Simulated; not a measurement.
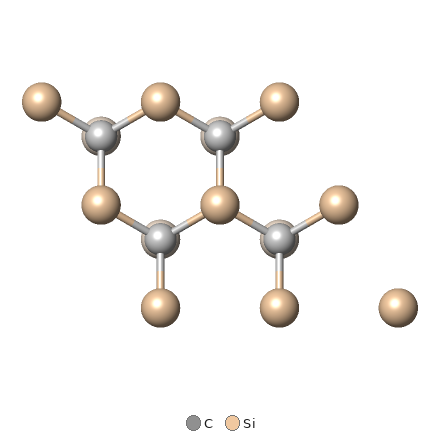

The system is O on a SiC(001) slab cut from the P6_3mc phase, its upper half relaxed before the scan (32 atoms of substrate and one adsorbate in a 2 × 2 cell); the picture shows it without the atoms that are moved over the map. O is moved over the surface cell at a fixed height above a rigid substrate; the origin of the map has the adsorbate above Si29; the height is held at 2.50 Å. Places are given modulo a cell vector. The map is drawn in real space over the plane of the surface. The scan uses a 6 × 6 grid; 10 points were computed and 26 follow by symmetry. Places are given in fractions of the 1 × 1 surface cell. All energies are given in eV relative to the lowest grid point. Energies and slopes of some neighbouring points disagree (a jump in structure or state, or too coarse a mesh). The magnetic moment jumps between some neighbouring points. At a fixed height the lowest place need not be the adsorption site. Theory: DFT PBE+D3(BJ), scalar-relativistic, plane waves, PAW. Settings: cutoff 420 eV, k-mesh 6×6×1, gaussian smearing 0.05 eV, spin-polarised.

Range: position of O33 along the first surface vector from 0.000 to 0.833; position of O33 along the second surface vector from 0.000 to 0.833.

What will the energy surface look like?

The lowest grid point is at the top site over a surface Si atom, (0/6, 0/6) of the cell vectors. The highest grid point, a threefold hollow over a second-layer C atom, (2/6, 4/6) of the cell vectors, lies 0.752 eV above the lowest. At the lowest point the adsorbate has 1 Si at 2.50 Å as nearest neighbours, at the highest 1 C at 3.07 Å and 3 Si at 3.06 Å.

```
second ↓, first →    0/6    1/6    2/6    3/6    4/6    5/6
              5/6  0.195  0.337  0.588  0.588  0.337  0.195
              4/6  0.449  0.588  0.752  0.588  0.449  0.422
              3/6  0.536  0.588  0.588  0.536  0.527  0.527
              2/6  0.449  0.337  0.449  0.527  0.746  0.527
              1/6  0.195  0.195  0.422  0.527  0.527  0.422
              0/6  0.000  0.195  0.449  0.536  0.449  0.195
```

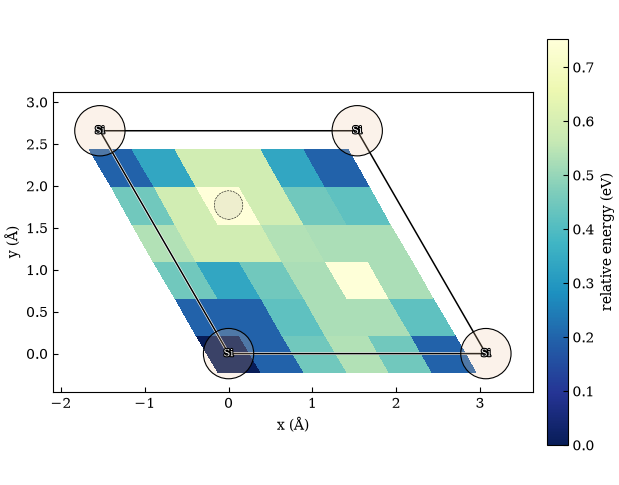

Drawn: one coloured cell a grid point, labelled circles for the atoms of the top layer and small ones for the second layer, the outline of one cell of the plane.

Time for the 10 points that were run: 30 min on 4 threads of Intel(R) Xeon(R) 6975P-C (Granite Rapids), with other jobs on the host.

PAW datasets: the set soft_1.
